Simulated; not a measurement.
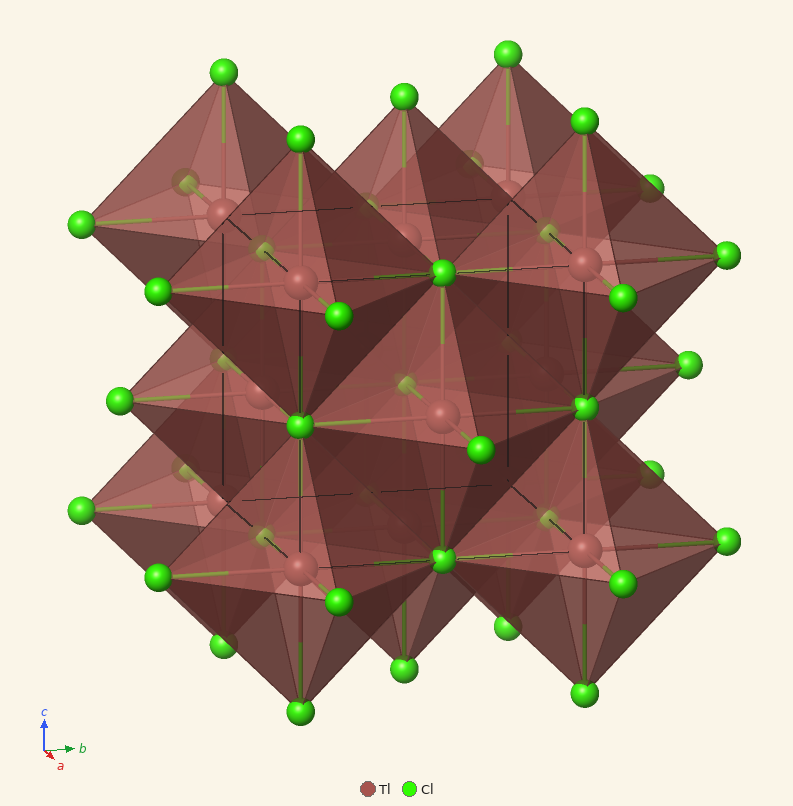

This polyhedral model is shown slightly off an axis. Thin lines show the conventional unit cell, with boundary atoms drawn in all their periodic places. Some atoms of the next cells are drawn as well. Cell: a = 6.46 Å, b = 6.46 Å, c = 6.46 Å, α = 90.00°, β = 90.00°, γ = 90.00°.

Origin of the cell: a structure listed in the Materials Project. Earlier steps of the study may have refined or changed the cell and positions. The program was used for an electronic-structure calculation on it.

Q: State composition, symmetry and coordination.

A: It has the composition TlCl. The symmetry is that of Fm-3m (No. 225), on a face-centred cubic lattice. Among the common structure types it is rock salt (NaCl type). One cell contains 4 Tl, 4 Cl, 8 atoms in all. The polyhedra are TlCl6 octahedra; they share corners and edges. Tl is linked to six Cl in an octahedral arrangement at about 3.2 Å. Around each Cl lie six Tl in an octahedral arrangement at about 3.2 Å.

Computed with an electronic-structure code, DFT PBEsol, scalar-relativistic, plane waves, PAW. Settings: a 420 eV plane-wave basis, k-points about 0.21 Å⁻¹ apart, Gaussian smearing of 0.02 eV, no spin polarisation.

Q: Does it come out as a metal, or with a gap?

A: A semiconductor at this level, with a gap of 2.32 eV, direct.

Q: Give the Bader charge of each element.

A: Tl +0.70 e; Cl -0.70 e.

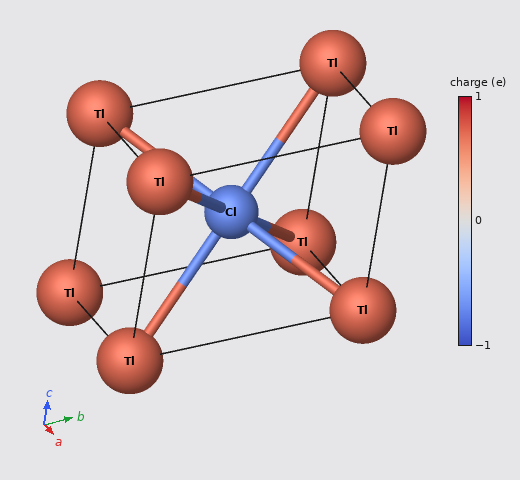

The atoms coloured by those charges. The run's cell of 2 atoms is drawn, so axes and origin can differ from the first picture.

Q: Does this geometry sit at a stationary point of the energy?

A: No. All forces vanish to within 0.01 eV/Å. The pressure is -1.2 GPa, so the cell would contract.

Cost: the PBEsol single point behind this (2 atoms in its input) took 19 s of wall time on one thread of Arm Neoverse N1, with a peak memory of 0.32 GiB. Command: `dft run input.yaml --threads 1 --pin off --max-ram 2560MiB --backend cpu --events-out ev --progress --plain --runs-dir out`. The host was shared, so the time is rough. The program was a development build.
